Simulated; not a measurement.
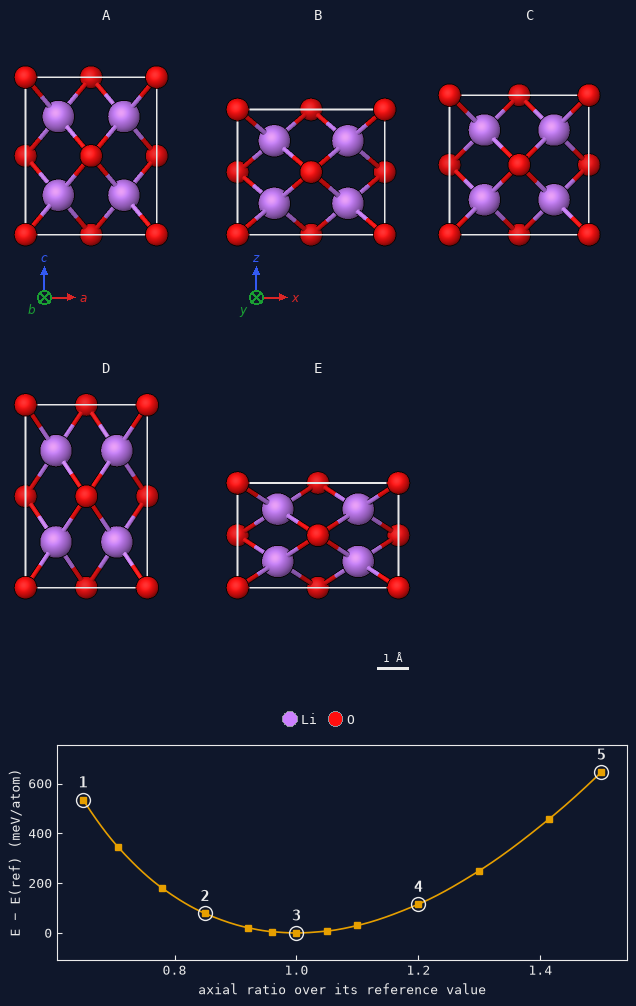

Energy scan for crystalline Li$_{2}$O (Fm-3m), in which the ratio of the cell's length along z to its lengths across, counted as 1 for the reference, is changed at fixed volume (a tetragonal or Bain path), with the atoms kept at their fractional coordinates. x, y and z are the Cartesian axes of the input. The frames are shuffled; the numbered points of the plot belong to them. Style: ball-and-stick. Shown: the conventional cell (4 times the calculation's cell), along the b axis. Lengths and directions refer to the drawn axes.

Method: DFT PBE, scalar-relativistic, plane waves, PAW. (plane-wave cutoff 420 eV; k-point mesh 10 × 10 × 10; occupations gaussian; smearing width 0.05 eV; no spin polarisation). Energies (free energies at the smearing named) are counted from the cell as listed in its source, which wasn't relaxed.

Q: Which frame belongs to which numbered point?

A: Point 1 is frame E (the relative ratio 0.65, 535 meV/atom); 2 is frame B (the relative ratio 0.85, 79 meV/atom); 3 is frame C (the relative ratio 1.00, 0 meV/atom); 4 is frame A (the relative ratio 1.20, 116 meV/atom); 5 is frame D (the relative ratio 1.50, 646 meV/atom). Of the computed points the lowest is at the relative ratio 1.00, 0 meV/atom. At the ends of the scan the energy is 535 meV/atom (0.65) and 646 meV/atom (1.50). The distortion takes the space group from Fm-3m to I4/mmm. At the relative ratio 1.50 the cell of the drawing goes a 4.619 → 4.035 Å, b 4.619 → 4.035 Å, c 4.619 → 6.053 Å.

Run times: 13 of the runs behind this (PBE single point; inputs of 3 atoms) took 1.3 to 2.4 s of wall time each (median 1.7 s), on one thread of Arm Neoverse V1. Launch command: `dft run input.yaml --threads 1 --pin off --max-ram 2560MiB --backend cpu --events-out ev --progress --plain --runs-dir out`. The hosts were shared, so the times are rough. The program was a development build.
